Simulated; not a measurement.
## Single-point calculation of WS2

System: WS2 (P-3m1, 6 atoms in the cell).
Method: DFT LDA, scalar-relativistic, plane waves, PAW, PAW set soft_1, no spin polarisation.

The structure derives from a Materials Project entry.

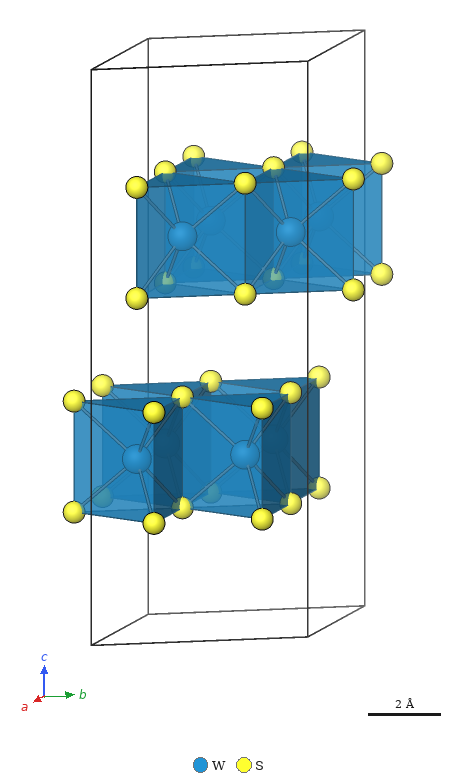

The structure (polyhedral view of the 2 × 2 repeat of the cell, with the vacuum cut short, seen slightly off an axis; polyhedra are completed across the faces of the cell). An atom can appear more than once, as a periodic image.

Key numbers

| quantity | value |
| --- | --- |
| outcome | converged |
| space group (tolerance 0.01 Å) | P-3m1 (164) |
| electrons treated | 52 |
| free energy | −23744.9491 eV |
| Fermi energy | 4.145 eV |
| gap on the k-point mesh | 1.34 eV |
| pressure | −0.01 GPa |
| largest force (length of the vector) | 0.003 eV/Å |
| hardware | 2 threads of Arm Neoverse N1, 98 GiB of memory available, shared host |
| wall time | 20 s (CPU time 38 s) |
| peak memory | 0.5 GiB |

The program warns: the PAW datasets were made with another functional; the exchange-correlation potential is rough where the density is thin. Spin–orbit coupling is left out, which matters for W.

Input
```yaml
crystal:
  lattice:
    - [3.1264167816, 0.0, 0.0]
    - [-1.5632083908, 2.7075563557, 0.0]
    - [0.0, 0.0, 23.3425741786]
  atoms:
    - { symbol: W, position: [0.3333333333, 0.6666666667, 0.630275736] }
    - { symbol: W, position: [0.6666666667, 0.3333333333, 0.369724264] }
    - { symbol: S, position: [0.3333333333, 0.6666666667, 0.3028928957] }
    - { symbol: S, position: [0.6666666667, 0.3333333333, 0.5633280735] }
    - { symbol: S, position: [0.3333333333, 0.6666666667, 0.4366719265] }
    - { symbol: S, position: [0.6666666667, 0.3333333333, 0.6971071043] }
basis:
  ecutwfc: 420
kpoints:
  mp_grid: { grid: [12, 12, 2] }
hamiltonian:
  xc: lda
  pseudopotentials: { kind: paw, paw: { folder: soft_1 } }
scf:
  occupations: { method: gaussian, width: 0.05 }
output:
  forces: true
  stress: true
  eigenvalues: true
  write_density: true
  write_potential: true
  elf: true
  volumetric_format: npy
```

Run as:
```bash
dft run input.yaml --threads 2 --pin off --max-ram 4096MiB --backend cpu --events-out ev --progress --plain --runs-dir out
```

Log
```
Warning: [file] the record states the generating functional pbe (its physics header spells it `PBE`), which answers neither for hamiltonian.xc's functional nor for the lda family's — results may be inconsistent (PPs are generated against a specific XC)
Warning: [file] the record states the generating functional pbe (its physics header spells it `PBE`), which answers neither for hamiltonian.xc's functional nor for the lda family's — results may be inconsistent (PPs are generated against a specific XC)
Engine: dft, aarch64-unknown-linux-gnu
Pseudopotentials: kind: paw
Pseudopotential: W, paw, valence charge 14, recommended cutoff 420 eV (normal), [file]
Pseudopotential: S, paw, valence charge 6, recommended cutoff 420 eV (normal), [file]
Functional definition: SPW92
  exchange = slater_x
  correlation = pw_c
Crystal: 6 atoms, lattice volume = 197.594 Å³
Basis set: ecut = 420 eV, 3847 PW (Γ)
Bands: 32, of which v1, the nominal top of the filled ones, is band 26 counted from 1 (25 counted from 0)
Symmetry: 12 space group operations
Space group: P-3m1 (ITA 164), of the structure as read, at distance tolerance 5.8e-5 Å
k-points: 38 of 288
Non-local potential: W, projectors of the file, l = 0: 3, l = 1: 2, l = 2: 2, l = 3: 1
Non-local potential: S, projectors of the file, l = 0: 2, l = 1: 2, l = 2: 1
PAW form: soft (Blöchl's): semilocal exchange-correlation on the pseudo side does not see the compensation charge
PAW frozen core: W, regenerated for the run's functional, and the local potential with it (the file was generated under x = pbe(κ = 0.804, μ = 0.2195149727645171), c = pbe(β = 0.06672455060314922))
PAW frozen core: S, regenerated for the run's functional, and the local potential with it (the file was generated under x = pbe(κ = 0.804, μ = 0.2195149727645171), c = pbe(β = 0.06672455060314922))
PAW one-centre angular grid: W, 590 points (default); XC on 64 Gauss nodes
PAW one-centre angular grid: S, 110 points (default); XC on 64 Gauss nodes
Initial density: superposition of atomic densities (neutral atoms: chi_scale 0, normalization atom)
Initial wavefunctions: pseudopotential atomic-orbital guess
Functional: x = slater, c = lda
SCF iter   1: F=—  HF=-23745.861971 eV  |F-HF|=—  |Δ(HF+E_count)|=         —  Δρ=3.24e-2  dr2=2.52e0  ethr=3.10e-3  ⟨swp⟩=10.3  Hψ=7471  notcnv=0
preconditioner: auto → none  [insulator: Δε(μ)=1.367 eV  Ē_g=8.781 eV  σ=0.050 eV  W_gap=1.00  n_scr=16 (ndim 8)  ℏωp=15.8 eV  f_vac=0.460  D(μ)=0.00/eV (n_scr^D=0)  ε∞_Penn≈4.3]
SCF iter   2: F=—  HF=-23745.018266 eV  |F-HF|=—  |Δ(HF+E_count)|=   8.44e-1  Δρ=1.22e-2  dr2=2.55e-1  ethr=3.10e-3  ⟨swp⟩=3.8  Hψ=3186  notcnv=0  defer=46
SCF iter   3: F=—  HF=-23745.033276 eV  |F-HF|=—  |Δ(HF+E_count)|=   1.50e-2  Δρ=8.28e-3  dr2=6.84e-1  ethr=4.91e-4  ⟨swp⟩=4.6  Hψ=2676  notcnv=0  defer=52  recentre
SCF iter   4: F=—  HF=-23745.002358 eV  |F-HF|=—  |Δ(HF+E_count)|=   3.09e-2  Δρ=6.30e-3  dr2=5.15e-1  ethr=4.91e-4  ⟨swp⟩=4.5  Hψ=2644  notcnv=0  defer=46
SCF iter   5: F=—  HF=-23744.960010 eV  |F-HF|=—  |Δ(HF+E_count)|=   4.23e-2  Δρ=3.11e-3  dr2=8.28e-2  ethr=4.91e-4  ⟨swp⟩=3.8  Hψ=2300  notcnv=0  defer=48
SCF iter   6: F=—  HF=-23744.949526 eV  |F-HF|=—  |Δ(HF+E_count)|=   1.05e-2  Δρ=7.23e-4  dr2=1.07e-3  ethr=1.59e-4  ⟨swp⟩=2.9  Hψ=1845  notcnv=0  defer=48
SCF iter   7: F=—  HF=-23744.949238 eV  |F-HF|=—  |Δ(HF+E_count)|=   2.88e-4  Δρ=2.19e-4  dr2=2.93e-4  ethr=2.06e-6  ⟨swp⟩=3.3  Hψ=2389  notcnv=0  defer=48
SCF iter   8: F=—  HF=-23744.949191 eV  |F-HF|=—  |Δ(HF+E_count)|=   4.67e-5  Δρ=6.88e-5  dr2=1.26e-5  ethr=5.64e-7  ⟨swp⟩=2.0  Hψ=1466  notcnv=0  defer=48
SCF iter   9: F=—  HF=-23744.949104 eV  |F-HF|=—  |Δ(HF+E_count)|=   8.72e-5  Δρ=9.07e-6  dr2=2.13e-7  ethr=2.42e-8  ⟨swp⟩=3.1  Hψ=2705  notcnv=0  defer=48
SCF iter  10: F=-23744.949104 eV  HF=-23744.949104 eV  |F-HF|=2.75e-9  |Δ(HF+E_count)|=   3.68e-8  Δρ=2.06e-6  dr2=5.18e-9  ethr=1.92e-10  ⟨swp⟩=21.1  Hψ=11745  notcnv=0
SCF 1 converged in 10 iterations: F = -23744.949104 eV  dr2 = 5.18e-9
  greatest PAW one-centre occupation: 0.999 electrons in one spin orbital (limit 2), on the W atom at site 1 (counted from 0), in its partial waves of l = 0
```

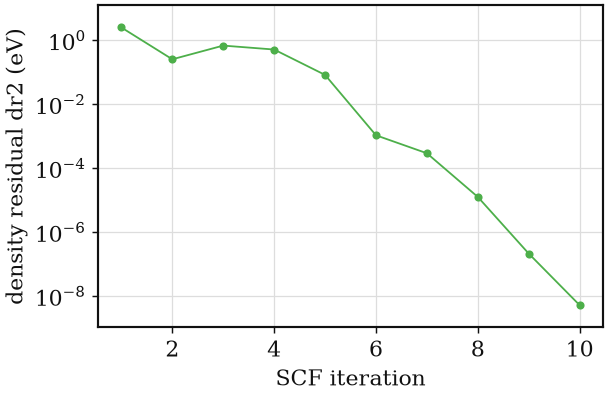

Convergence of the self-consistent field: density residual dr2 against the SCF iteration. The residual comes down, with one marked jump up, by a factor of about 2.5, at step 3.

```
WARN: The output density's exchange-correlation potential varies sharply where the density is thin. Do not read a vacuum level from v_tot or v_xc, or from such a field of the output density. On a cell that repeats whose density bears no net charge and no dipole along the vacuum's axis use v_es (v_loc + v_h of the components); under efield.dipole_correction with no amplitude use v_es + v_field, which holds any external_charges[].barrier, or the levels of the report's work_function block, which leave it out; under a non-zero efield.amplitude the vacuum is tilted and has no level; on a cell that repeats and bears such a dipole with no correction it is tilted too, and efield.dipole_correction with no amplitude gives each side of its ramp a level where efield: is served; in a cell that repeats whose density bears a net charge (total_charge, or a fill off its count) it is curved and has none; of a slab under crystal.periodic whose density bears no net charge use v_es, which has a level on each side, short of where the two are joined; of another it falls or rises all the way out and has none; of a slab beside external_charges read slab_vacuum_level instead, which it has where they leave it neutral. The grid or the basis barely resolves most such structure, and the values can differ between equally converged runs; as a rule a tighter scf.convergence.dr2_threshold does not remove it. Where the density itself ripples (under the LDA too) a higher basis.ecutwfc lessens it. The files hold the spikes' plane waves up to the density's cutoff. Files: v_tot_of_output_density and the like, and their columns of v_z.tsv (output.write_potential); v_xc_of_output_density and the like, and their columns of v_comp_z.tsv (output.write_potential_components). Measured: with its Gaussian average of σ = 0.25 Å subtracted twice, the exchange-correlation potential is over 0.1 eV at 118 of the grid points where the equally averaged density (valence and model cores) is under 1e-3 e/Å³, and 0.271 eV at the most among them, at an averaged density of 1.2e-5 e/Å³. The input density's (outcome.potential() and, of a run that writes arrays, v_tot and v_xc) is over 0.1 eV, so measured, at 118 points of its own thin density, 0.271 eV at the most. See output.write_potential in the manual, Limitations
SCF converged after 10 iterations
Free energy (F): -23744.949104 eV
Harris-Foulkes:  -23744.949104 eV  (|F-HF|=2.75e-9)
Internal energy: -23744.949104 eV  (E = F + TS)
E sigma→0 (E₀):  -23744.949104 eV
Fermi energy:    4.145112 eV
--- Per-component energies (eV) ---
  E_band       = -790.176360
  E_kinetic    = 1276.296656
  E_local      = -33160.587325  (includes V_loc(G=0)·N_el)
  E_nonlocal   = 103.912354
  E_hartree    = 16082.500117
  E_xc         = -887.636792
  E_vxc        = -798.836709  (∫ρ·V_xc dr)
  E_paw        = -18956.854708  (= ΣΔE_a)
  E_vpaw       = -375.965771  (= ΣTr[D̂ρ^β])
  E_aug_tail   = 0.000302  (compensation charges beyond the density's cutoff)
  E_ewald      = 11796.241002
  E_core_change = 1.179289  (= ΣΔE_core)
  E_smearing   = -0.000000  (= −TS)
  E_closure    = -0.000000  (closes the sum)
  Σ components = -23744.949104   (vs F -23744.949104, Δ=0.00e0)
--- Forces (eV/Å), atoms counted from 1 ---
  atom   1  W      0.00000000     0.00000000    -0.00301448
  atom   2  W      0.00000000    -0.00000000     0.00301448
  atom   3  S      0.00000000     0.00000000    -0.00002588
  atom   4  S     -0.00000000    -0.00000000    -0.00125611
  atom   5  S      0.00000000     0.00000000     0.00125611
  atom   6  S      0.00000000    -0.00000000     0.00002588
  max |Σ_I F_I| component: 9.25e-18 eV/Å
--- Stress (GPa, compression-positive) ---
       -0.010052       0.000000       0.000000
        0.000000      -0.010052      -0.000000
        0.000000      -0.000000      -0.017048
  P = ⅓ Tr σ = -0.0124 GPa (-0.124 kbar)
--- Band table (eV; the first three rows and the last of 38) ---
  k-point 0: bands = ["-70.7916", "-70.7916", "-35.0894", "-35.0893", "-34.8690", "-34.8690", "-34.8690", "-34.8690", "-11.9831", "-11.8461", "-10.2986", "-10.0422", "-3.8484", "-3.2500", "0.1609", "0.1609", "0.1684", "0.1684", "0.2306", "1.4246", "1.4589", "1.4589", "1.4890", "1.4890", "2.6715", "3.4780", "6.0624", "6.0624", "6.0778", "6.0778", "6.2200", "6.2200"]
  k-point 1: bands = ["-70.7916", "-70.7916", "-35.0894", "-35.0893", "-34.8690", "-34.8690", "-34.8690", "-34.8690", "-11.9831", "-11.8461", "-10.2986", "-10.0422", "-3.8484", "-3.2500", "0.1609", "0.1609", "0.1684", "0.1684", "0.2306", "1.4246", "1.4589", "1.4589", "1.4890", "1.4890", "2.6716", "3.4780", "6.0624", "6.0624", "6.0778", "6.0778", "6.2200", "6.2200"]
  k-point 2: bands = ["-70.7902", "-70.7902", "-35.0842", "-35.0842", "-34.8973", "-34.8973", "-34.8755", "-34.8755", "-11.8588", "-11.7216", "-10.2494", "-10.0010", "-3.7041", "-3.1054", "-0.1507", "-0.1377", "-0.0107", "0.2829", "0.2938", "0.7711", "1.2643", "1.2973", "1.5453", "1.8772", "2.6615", "3.3194", "5.9489", "5.9575", "5.9700", "6.0326", "6.0754", "6.2071"]
  k-point 37: bands = ["-70.7669", "-70.7669", "-35.1746", "-35.1746", "-35.1339", "-35.1339", "-35.0023", "-35.0023", "-9.2150", "-9.2150", "-9.1766", "-9.1766", "-3.0222", "-2.9261", "-2.5064", "-2.5064", "-1.6639", "-1.5178", "-0.9259", "-0.9259", "-0.2680", "-0.2680", "0.6817", "0.6817", "2.9584", "3.0865", "5.0218", "5.0218", "5.9314", "6.6451", "7.1970", "7.1970"]
```

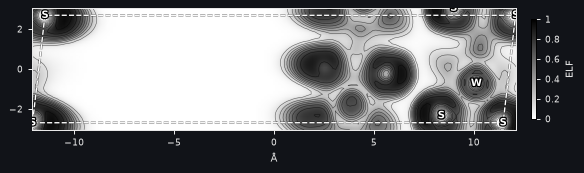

Electron localisation function on the (111) plane of the conventional cell. Atoms in the plane: W and S. W–S (2.39 Å): the ELF is about 0.50 at the midpoint. The strong features right at W lie inside the PAW spheres (semicore, d or f shells) and say nothing about bonding. The plotted fields are those of the smooth pseudo-waves, so they aren't physical inside the PAW spheres.

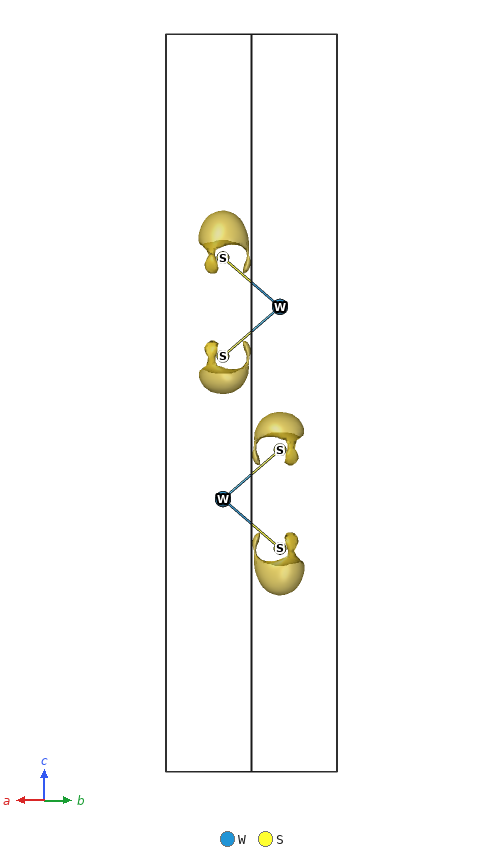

Isosurface of the ELF at 0.85 (yellow), seen along [110]. Only the valence region is drawn (cores and ρ < 0.01 e/Å³ removed). Sticks mark near contacts. The outline is the cell set on symmetry axes. Values along some short contacts: W–S (2.39 Å): the ELF is about 0.50 at the midpoint.
